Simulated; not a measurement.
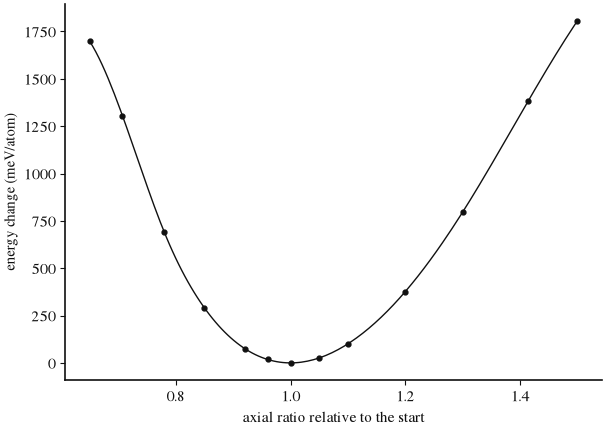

The plot gives the computed energy change against relative axial ratio for HfO₂, space group Fm-3m (No. 225).

Starting cell:
```xyz
3
Lattice="0.0000 2.5575 2.5575 2.5575 0.0000 2.5575 2.5575 2.5575 0.0000" Properties=species:S:1:pos:R:3 pbc="T T T"
Hf    0.0000    0.0000    0.0000
O     1.2788    1.2788    1.2788
O     3.8363    3.8363    3.8363
```

Computed with an electronic-structure code: deformation of a crystal at fixed volume, lengths along the axis scaled against those across it, fractional coordinates fixed, by plane-wave density functional theory with PAW datasets, free energies less that of the undisturbed cell, pressure positive in compression; scalar-relativistic. Level: r2SCAN, no spin polarisation.

wave cutoff 500 eV; k mesh 8×8×8; occupations Gaussian; smearing width 0.05 eV; k shift (0, 0, 0) (mesh steps); start as given; path tetragonal; axis direction (0, 0, 1) (Cartesian unit vector).

From this curve and the settings, what does the calculation give for the pressure and gap on the k mesh at the same points?

The pressure goes from −2.409 GPa at relative axial ratio 0.650 to −4.695 GPa at 1.500, not monotonically, with a high of −1.875 GPa at 0.707 and a low of −8.425 GPa at 1.000. The gap on the k mesh is closed at 5 of the 13 points and is largest, 4.212 eV, at 1.000.

```csv
axial ratio relative to the start,pressure (GPa),gap on the k mesh (eV)
0.650,-2.409,0.000
0.707,-1.875,0.000
0.780,-3.837,0.367
0.850,-6.799,1.951
0.920,-8.066,3.221
0.960,-8.346,3.820
1.000,-8.425,4.212
1.050,-8.329,3.767
1.100,-8.075,3.019
1.200,-7.187,1.352
1.300,-5.780,0.000
1.414,-4.170,0.000
1.500,-4.695,0.000
```

Keep in mind: gap closes along the scan on a mesh chosen for the insulator; reference crystal is not relaxed.

Cost: 13 of the runs behind this (r2SCAN single point; inputs of 3 atoms) took 4.6 to 15 s of wall time each (median 12 s), on one thread of Arm Neoverse V1 or Intel Xeon at 2.5 GHz (Skylake/Cascade Lake). Launch command: `dft run input.yaml --threads 1 --pin off --max-ram 2560MiB --backend cpu --events-out ev --progress --plain --runs-dir out`. The hosts were shared, and the program was a development build.
